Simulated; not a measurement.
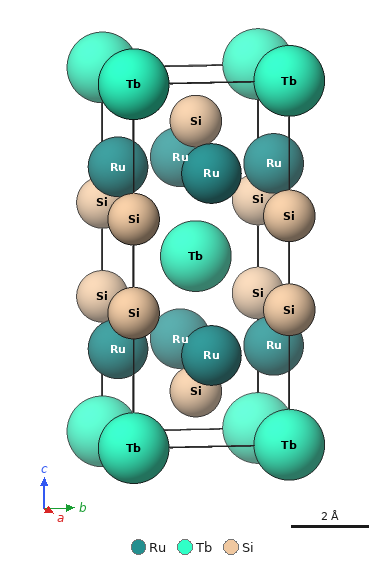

View slightly off an axis, drawn as a spheres-only model. The parallelepiped is the conventional unit cell.

Lattice: a = 4.128 Å, b = 4.128 Å, c = 9.520 Å, α = 90.00°, β = 90.00°, γ = 90.00°.

**Which compound is drawn?**

TbSi₂Ru₂. The cell holds 2 Tb, 4 Si, 4 Ru, counting shared atoms by their share.

**Which Bravais lattice does it have?**

Body-centred tetragonal.

**What is the Hermann-Mauguin symbol of the space group?**

I4/mmm (No. 139), with Ru on 4d, Tb on 2a and Si on 4e.

**Give the prototype.**

ThCr₂Si₂ type.

Source of the structure: a structure as deposited in the Crystallography Open Database. Earlier steps of the study may have refined or changed the cell and positions. An electronic-structure calculation with the program was run on it.

At this level of theory the cell isn't at rest (compressed, at 5 GPa), so its distances can differ from those at equilibrium, the more so the softer the solid.

Cost: the run behind this (5 atoms in its input) took 76 s of wall time on 2 threads (processor not recorded). The program was a development build.
